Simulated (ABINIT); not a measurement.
# Co: geometry relaxation (part 2 of 4)

Co (2 atoms in the cell); Kohn-Sham DFT of a periodic cell, PBEsol, JTH PAW PBE v2.0, spin-polarised (ABINIT 10.8.3); cutoff 707.5 eV, 10×10×6 k-mesh, fermi-dirac of 0.05 eV, collinear spins. The structure derives from a Materials Project entry.

Geometry of the input (Å; fractional positions):
```
2.4720  0.0000  0.0000
-1.2360  2.1408  0.0000
0.0000  0.0000  4.0211
Co 0.6667  0.3333  0.7500
Co 0.3333  0.6667  0.2500
```

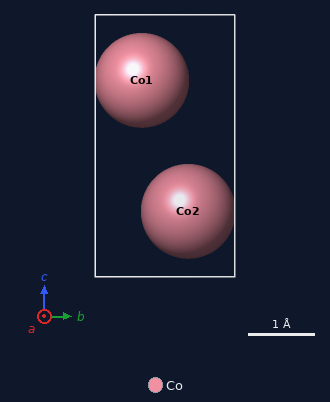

**Figure 1.** The starting structure (spheres-only view of the cell of the calculation, along the a axis; atoms are numbered from 1 in the order of the input). An atom can appear more than once, as a periodic image.

The program's output, continued:
```
                       1.000000  1.000000  1.000000  1.000000  1.000000  1.000000
                       1.000000  1.000000  1.000000  1.000000  1.000000  0.000000
                       0.000000  0.000000  0.000000  0.000000
                       1.000000  1.000000  1.000000  1.000000  1.000000  1.000000
                       1.000000  1.000000  1.000000  1.000000  1.000000  1.000000
                       1.000000  1.000000  1.000000  1.000000  1.000000  0.000000
                       0.000000  0.000000  0.000000  0.000000
                       prtocc : prtvol=0, do not print more k-points.
           occopt           3
          optcell           2
        pawecutdg      4.80000000E+01 Hartree
         pawxcdev           0
           prtden           0
        prtebands           0
           prteig           0
            prtwf           0
            rprim      4.6714027971E+00  0.0000000000E+00  0.0000000000E+00
                      -2.3357013986E+00  4.0455534936E+00  0.0000000000E+00
                       0.0000000000E+00  0.0000000000E+00  7.5988610189E+00
          spgroup         194
           spinat      0.0000000000E+00  0.0000000000E+00  2.0000000000E+00
                       0.0000000000E+00  0.0000000000E+00  2.0000000000E+00
           tolmxf      5.00000000E-04
           tolsym      1.00000000E-06
           tolvrs      1.00000000E-09
           tsmear      1.83747000E-03 Hartree
            typat      1  1
           useylm           1
                       outvars : Printing only first  50 k-points.
           xangst      1.2359999512E+00  7.1360490501E-01  3.0158580593E+00
                       4.2138588070E-10  1.4272098093E+00  1.0052860207E+00
            xcart      2.3357013994E+00  1.3485178326E+00  5.6991457667E+00
                       7.9630390785E-10  2.6970356638E+00  1.8997152573E+00
             xred      6.6666666701E-01  3.3333333367E-01  7.5000000034E-01
                       3.3333333368E-01  6.6666666701E-01  2.5000000034E-01
            znucl       27.00000

================================================================================

 chkinp: Checking input parameters for consistency.

================================================================================
== DATASET  1 ==================================================================

--- !DatasetInfo
iteration_state: {dtset: 1, }
dimensions: {natom: 2, nkpt: 56, mband: 22, nsppol: 2, nspinor: 1, nspden: 2, mpw: 1162, }
cutoff_energies: {ecut:  26.0, pawecutdg:  48.0, }
electrons: {nelect:   3.40000000E+01, charge:   0.00000000E+00, occopt:   3.00000000E+00, tsmear:   1.83747000E-03, }
meta: {optdriver: 0, ionmov: 2, optcell: 2, iscf: 17, paral_kgb: 0, }
...

 Real(R)+Recip(G) space primitive vectors, cartesian coordinates (Bohr,Bohr^-1):
 R(1)=  4.6714028  0.0000000  0.0000000  G(1)=  0.2140685  0.1235925  0.0000000
 R(2)= -2.3357014  4.0455535  0.0000000  G(2)=  0.0000000  0.2471850  0.0000000
 R(3)=  0.0000000  0.0000000  7.5988610  G(3)=  0.0000000  0.0000000  0.1315987
 Unit cell volume ucvol=  1.4360639E+02 bohr^3
 Angles (23,13,12)=  9.00000000E+01  9.00000000E+01  1.20000000E+02 degrees

 Coarse grid specifications (used for wave-functions):

 getcut: wavevector=  0.0000  0.0000  0.0000  ngfft=  24  24  40
         ecut(hartree)=     30.326   => boxcut(ratio)=   2.07247

 Fine grid specifications (used for densities):

 getcut: wavevector=  0.0000  0.0000  0.0000  ngfft=  32  32  54
         ecut(hartree)=     55.987   => boxcut(ratio)=   2.03373

--- Pseudopotential description ------------------------------------------------
- pspini: atom type   1  psp file is ./Co.GGA_PBE-JTH.xml
 Pseudopotential format is: paw10
 basis_size (lnmax)=  6 (lmn_size= 18), orbitals=   0   0   1   1   2   2
 Spheres core radius: rc_sph= 2.10903434
 Shapefunction is SIN type: shapef(r)=[sin(pi*r/rshp)/(pi*r/rshp)]**2
 Radius for shape functions =  1.60384542
 Compensation charge density is not taken into account in XC energy/potential

   1.02819556E+03                                ecore*ucvol(ha*bohr**3)
--------------------------------------------------------------------------------

================================================================================

=== [ionmov= 2] Broyden-Fletcher-Goldfarb-Shanno method (forces)
================================================================================

--- Iteration: ( 1/60) Internal Cycle: (1/1)
--------------------------------------------------------------------------------

---SELF-CONSISTENT-FIELD CONVERGENCE--------------------------------------------

--- !BeginCycle
iteration_state: {dtset: 1, itime: 1, icycle: 1, }
solver: {iscf: 17, nstep: 100, nline: 4, wfoptalg: 10, }
tolerances: {tolvrs: 1.00E-09, }
...

     iter   Etot(hartree)      deltaE(h)  residm     nres2   difmagsph maxmagsph
 ETOT  1  -287.26480041850    -2.873E+02 3.846E+01 9.765E+01 4.246E-01 4.246E-01
 ETOT  2  -292.65524109114    -5.390E+00 2.713E-01 1.945E+01 5.769E-01 1.002E+00
 ETOT  3  -292.67381488289    -1.857E-02 4.106E-01 8.314E+01 4.054E-01 1.407E+00
 ETOT  4  -292.63169742091     4.212E-02 5.335E-02 1.577E+00 3.764E-02 1.369E+00
 ETOT  5  -292.63482590823    -3.128E-03 2.163E-01 1.400E+00 8.164E-02 1.451E+00
 ETOT  6  -292.63546460606    -6.387E-04 1.777E-02 3.901E-01 1.425E-01 1.593E+00
 ETOT  7  -292.63585738009    -3.928E-04 5.353E-03 8.765E-02 8.186E-02 1.675E+00
 ETOT  8  -292.63590388239    -4.650E-05 1.080E-03 1.040E-02 3.729E-02 1.713E+00
 ETOT  9  -292.63590367350     2.089E-07 1.235E-03 4.586E-03 9.989E-04 1.712E+00
 ETOT 10  -292.63590040375     3.270E-06 5.641E-04 1.897E-04 6.560E-04 1.712E+00
 ETOT 11  -292.63590058653    -1.828E-07 1.695E-04 1.065E-04 8.941E-04 1.711E+00
 ETOT 12  -292.63590068064    -9.411E-08 1.249E-04 9.760E-07 6.381E-04 1.712E+00
 ETOT 13  -292.63590068489    -4.247E-09 3.328E-05 1.406E-07 3.382E-05 1.712E+00
 ETOT 14  -292.63590068511    -2.188E-10 1.015E-04 1.233E-08 1.305E-05 1.712E+00
 ETOT 15  -292.63590068513    -2.035E-11 1.949E-05 1.781E-10 6.790E-06 1.712E+00

 At SCF step   15       nres2   =  1.78E-10 < tolvrs=  1.00E-09 =>converged.

 Cartesian components of stress tensor (hartree/bohr^3)
  sigma(1 1)=  1.13535902E-04  sigma(3 2)=  0.00000000E+00
  sigma(2 2)=  1.13535902E-04  sigma(3 1)=  0.00000000E+00
  sigma(3 3)=  1.90205475E-04  sigma(2 1)=  6.17603814E-13

--- !ResultsGS
iteration_state: {dtset: 1, itime: 1, icycle: 1, }
comment   : Summary of ground state results
lattice_vectors:
- [  4.6714028,   0.0000000,   0.0000000, ]
- [ -2.3357014,   4.0455535,   0.0000000, ]
- [  0.0000000,   0.0000000,   7.5988610, ]
lattice_lengths: [   4.67140,    4.67140,    7.59886, ]
lattice_angles: [ 90.000,  90.000, 120.000, ] # degrees, (23, 13, 12)
lattice_volume:   1.4360639E+02
convergence: {deltae: -2.035E-11, res2:  1.781E-10, residm:  1.949E-05, diffor: null, }
etotal    :  -2.92635901E+02
entropy   :   0.00000000E+00
fermie    :   5.26081953E-01
cartesian_stress_tensor: # hartree/bohr^3
- [  1.13535902E-04,   6.17603814E-13,   0.00000000E+00, ]
- [  6.17603814E-13,   1.13535902E-04,   0.00000000E+00, ]
- [  0.00000000E+00,   0.00000000E+00,   1.90205475E-04, ]
pressure_GPa:  -4.0922E+00
xred      :
- [  6.6667E-01,   3.3333E-01,   7.5000E-01, Co]
- [  3.3333E-01,   6.6667E-01,   2.5000E-01, Co]
cartesian_forces: # hartree/bohr
- [  1.11679518E-28,   3.53590127E-29,  -0.00000000E+00, ]
- [ -1.11679518E-28,  -3.53590127E-29,  -0.00000000E+00, ]
force_length_stats: {min:   1.17143393E-28, max:   1.17143393E-28, mean:   1.17143393E-28, }
...

 Integrated electronic and magnetization densities in atomic spheres:
 ------------------------------------------------------------------------------------------------------------
 Radius=ratsph(iatom), smearing ratsm=  0.0000. Diff(up-dn)=approximate z local magnetic moment.
    Atom    Radius    up_density   dn_density  Total(up+dn)  Diff(up-dn)
    1 Co   2.10903     8.640171     6.928223     15.568394     1.711949
    2 Co   2.10903     8.640171     6.928223     15.568394     1.711949
 ------------------------------------------------------------------------------------------------------------
  Sum:                17.280343    13.856446     31.136788     3.423897
 Total magnetization (from the atomic spheres):                3.423897
 Total magnetization (exact up - dn):                          3.288780

---OUTPUT-----------------------------------------------------------------------

 Cartesian coordinates (xcart) [bohr]
  2.33570139936297E+00  1.34851783257026E+00  5.69914576673271E+00
  7.96303907846496E-10  2.69703566377026E+00  1.89971525728271E+00
 Reduced coordinates (xred)
  6.66666667013619E-01  3.33333333672040E-01  7.50000000336591E-01
  3.33333333680286E-01  6.66666667005373E-01  2.50000000336591E-01
 Cartesian forces (fcart) [Ha/bohr]; max,rms= 1.11680E-28 6.76328E-29 (free atoms)
  1.11679517833494E-28  3.53590127313749E-29 -0.00000000000000E+00
 -1.11679517833494E-28 -3.53590127313749E-29 -0.00000000000000E+00
 Gradient of E wrt nuclear positions in reduced coordinates (gred)
 -5.21700011986162E-28  1.17803228513004E-28 -0.00000000000000E+00
  5.21700011986162E-28 -1.17803228513004E-28  0.00000000000000E+00
 Scale of Primitive Cell (acell) [bohr]
  1.00000000000000E+00  1.00000000000000E+00  1.00000000000000E+00
 Real space primitive translations (rprimd) [bohr]
  4.67140279710000E+00  0.00000000000000E+00  0.00000000000000E+00
 -2.33570139860000E+00  4.04555349360000E+00  0.00000000000000E+00
  0.00000000000000E+00  0.00000000000000E+00  7.59886101890000E+00
 Unitary Cell Volume (ucvol) [Bohr^3]=  1.43606390352535E+02
 Angles (23,13,12)= [degrees]
  9.00000000000000E+01  9.00000000000000E+01  1.20000000000521E+02
 Lengths [Bohr]
  4.67140279710000E+00  4.67140279712649E+00  7.59886101890000E+00
 Stress tensor in cartesian coordinates (strten) [Ha/bohr^3]
  1.13535902002061E-04  6.17603813740188E-13  0.00000000000000E+00
  6.17603813740188E-13  1.13535901959685E-04  0.00000000000000E+00
  0.00000000000000E+00  0.00000000000000E+00  1.90205475156344E-04
 Total energy (etotal) [Ha]= -2.92635900685131E+02

--- Iteration: ( 2/60) Internal Cycle: (1/1)
--------------------------------------------------------------------------------

---SELF-CONSISTENT-FIELD CONVERGENCE--------------------------------------------

--- !BeginCycle
iteration_state: {dtset: 1, itime: 2, icycle: 1, }
solver: {iscf: 17, nstep: 100, nline: 4, wfoptalg: 10, }
tolerances: {tolvrs: 1.00E-09, }
...

     iter   Etot(hartree)      deltaE(h)  residm     nres2   difmagsph maxmagsph
 ETOT  1  -292.64830862403    -2.926E+02 4.432E+02 1.405E+01 1.668E+00 1.668E+00
 ETOT  2  -292.66538018896    -1.707E-02 1.267E+00 3.258E+01 1.637E-02 1.685E+00
 ETOT  3  -292.63511643631     3.026E-02 5.319E+00 3.984E-02 9.921E-03 1.694E+00
 ETOT  4  -292.63608488507    -9.684E-04 1.847E-01 1.581E-02 3.047E-03 1.697E+00
 ETOT  5  -292.63607908579     5.799E-06 8.259E-02 1.533E-03 2.112E-03 1.700E+00
 ETOT  6  -292.63607979224    -7.065E-07 3.275E-03 1.058E-04 1.058E-03 1.701E+00
 ETOT  7  -292.63608018605    -3.938E-07 8.536E-04 3.863E-05 8.259E-04 1.701E+00
 ETOT  8  -292.63608018928    -3.227E-09 1.048E-03 7.544E-06 8.978E-05 1.702E+00
 ETOT  9  -292.63608019020    -9.217E-10 4.842E-06 1.482E-06 1.264E-05 1.702E+00
 ETOT 10  -292.63608018984     3.582E-10 6.353E-06 4.302E-09 2.113E-05 1.702E+00
 ETOT 11  -292.63608018986    -1.398E-11 1.008E-06 6.496E-10 1.224E-06 1.702E+00

 At SCF step   11       nres2   =  6.50E-10 < tolvrs=  1.00E-09 =>converged.

 Cartesian components of stress tensor (hartree/bohr^3)
  sigma(1 1)=  2.38600736E-05  sigma(3 2)=  0.00000000E+00
  sigma(2 2)=  2.38600735E-05  sigma(3 1)=  0.00000000E+00
  sigma(3 3)=  7.94661811E-05  sigma(2 1)=  6.32159815E-13

--- !ResultsGS
iteration_state: {dtset: 1, itime: 2, icycle: 1, }
comment   : Summary of ground state results
lattice_vectors:
- [  4.6554916,   0.0000000,   0.0000000, ]
- [ -2.3277458,   4.0317740,   0.0000000, ]
- [  0.0000000,   0.0000000,   7.5555007, ]
lattice_lengths: [   4.65549,    4.65549,    7.55550, ]
lattice_angles: [ 90.000,  90.000, 120.000, ] # degrees, (23, 13, 12)
lattice_volume:   1.4181592E+02
convergence: {deltae: -1.398E-11, res2:  6.496E-10, residm:  1.008E-06, diffor: null, }
etotal    :  -2.92636080E+02
entropy   :   0.00000000E+00
fermie    :   5.34336854E-01
cartesian_stress_tensor: # hartree/bohr^3
- [  2.38600736E-05,   6.32159815E-13,   0.00000000E+00, ]
- [  6.32159815E-13,   2.38600735E-05,   0.00000000E+00, ]
- [  0.00000000E+00,   0.00000000E+00,   7.94661811E-05, ]
pressure_GPa:  -1.2473E+00
xred      :
- [  6.6667E-01,   3.3333E-01,   7.5000E-01, Co]
- [  3.3333E-01,   6.6667E-01,   2.5000E-01, Co]
cartesian_forces: # hartree/bohr
- [  1.15676085E-28,  -6.67856186E-29,  -0.00000000E+00, ]
- [ -1.15676085E-28,   6.67856186E-29,  -0.00000000E+00, ]
force_length_stats: {min:   1.33571237E-28, max:   1.33571237E-28, mean:   1.33571237E-28, }
...

 Integrated electronic and magnetization densities in atomic spheres:
 ------------------------------------------------------------------------------------------------------------
 Radius=ratsph(iatom), smearing ratsm=  0.0000. Diff(up-dn)=approximate z local magnetic moment.
    Atom    Radius    up_density   dn_density  Total(up+dn)  Diff(up-dn)
    1 Co   2.10903     8.642449     6.940869     15.583318     1.701580
    2 Co   2.10903     8.642449     6.940869     15.583318     1.701580
 ------------------------------------------------------------------------------------------------------------
  Sum:                17.284898    13.881738     31.166636     3.403160
 Total magnetization (from the atomic spheres):                3.403160
 Total magnetization (exact up - dn):                          3.271875

---OUTPUT-----------------------------------------------------------------------

 Cartesian coordinates (xcart) [bohr]
  2.32774582040893E+00  1.34392467691651E+00  5.66662550487631E+00
  7.93591392950191E-10  2.68784935246743E+00  1.88887516998751E+00
 Reduced coordinates (xred)
  6.66666667013619E-01  3.33333333672040E-01  7.50000000336591E-01
  3.33333333680286E-01  6.66666667005373E-01  2.50000000336591E-01
 Cartesian forces (fcart) [Ha/bohr]; max,rms= 1.15676E-28 7.71174E-29 (free atoms)
  1.15676084582919E-28 -6.67856185712923E-29 -0.00000000000000E+00
 -1.15676084582919E-28  6.67856185712923E-29 -0.00000000000000E+00
 Gradient of E wrt nuclear positions in reduced coordinates (gred)
 -5.38529044630877E-28  5.38529044630877E-28 -0.00000000000000E+00
  5.38529044630877E-28 -5.38529044630878E-28 -0.00000000000000E+00
 Scale of Primitive Cell (acell) [bohr]
  4.65549163919746E+00  4.65549163922385E+00  7.55550066977760E+00
 Real space primitive translations (rprimd) [bohr]
  4.65549163919746E+00  0.00000000000000E+00  0.00000000000000E+00
 -2.32774581964856E+00  4.03177402665276E+00  0.00000000000000E+00
  0.00000000000000E+00  0.00000000000000E+00  7.55550066977760E+00
 Unitary Cell Volume (ucvol) [Bohr^3]=  1.41815918523375E+02
 Angles (23,13,12)= [degrees]
  9.00000000000000E+01  9.00000000000000E+01  1.20000000000521E+02
 Lengths [Bohr]
  4.65549163919746E+00  4.65549163922385E+00  7.55550066977760E+00
 Stress tensor in cartesian coordinates (strten) [Ha/bohr^3]
  2.38600735824532E-05  6.32159814545783E-13  0.00000000000000E+00
  6.32159814545783E-13  2.38600735390920E-05  0.00000000000000E+00
  0.00000000000000E+00  0.00000000000000E+00  7.94661811435726E-05
 Total energy (etotal) [Ha]= -2.92636080189855E+02

 Difference of energy with previous step (new-old):
           Absolute (Ha)=-1.79505E-04
           Relative     =-6.13406E-07

--- Iteration: ( 3/60) Internal Cycle: (1/1)
--------------------------------------------------------------------------------

---SELF-CONSISTENT-FIELD CONVERGENCE--------------------------------------------

--- !BeginCycle
iteration_state: {dtset: 1, itime: 3, icycle: 1, }
solver: {iscf: 17, nstep: 100, nline: 4, wfoptalg: 10, }
tolerances: {tolvrs: 1.00E-09, }
...

     iter   Etot(hartree)      deltaE(h)  residm     nres2   difmagsph maxmagsph
 ETOT  1  -292.63887200803    -2.926E+02 8.934E+00 3.207E+00 1.683E+00 1.683E+00
 ETOT  2  -292.64248191524    -3.610E-03 2.356E-01 7.106E+00 9.930E-03 1.693E+00
 ETOT  3  -292.63589791184     6.584E-03 1.247E-01 6.553E-03 3.318E-04 1.693E+00
 ETOT  4  -292.63610793445    -2.100E-04 3.544E-03 3.356E-03 1.072E-03 1.694E+00
 ETOT  5  -292.63610678526     1.149E-06 2.420E-04 3.590E-04 7.285E-04 1.695E+00
 ETOT  6  -292.63610683218    -4.692E-08 1.524E-04 1.442E-05 3.516E-04 1.695E+00
 ETOT  7  -292.63610688436    -5.218E-08 4.858E-05 4.322E-06 2.925E-04 1.696E+00
 ETOT  8  -292.63610688780    -3.438E-09 6.587E-07 1.655E-06 5.068E-05 1.696E+00
 ETOT  9  -292.63610688757     2.275E-10 2.410E-07 5.676E-08 1.647E-06 1.696E+00
 ETOT 10  -292.63610688763    -5.878E-11 2.979E-07 2.412E-09 7.052E-06 1.696E+00
 ETOT 11  -292.63610688763    -2.728E-12 3.327E-08 2.755E-10 9.606E-07 1.696E+00

 At SCF step   11       nres2   =  2.76E-10 < tolvrs=  1.00E-09 =>converged.
```

Cost: a run of the PBEsol cell relaxation behind this (2 atoms in its input) needed 1.8 min of wall time on 4 MPI ranks of Arm Neoverse V2. Launch command: `mpirun --bind-to none -np 4 abinit run.abi > log 2>&1`. The host was shared with other jobs.
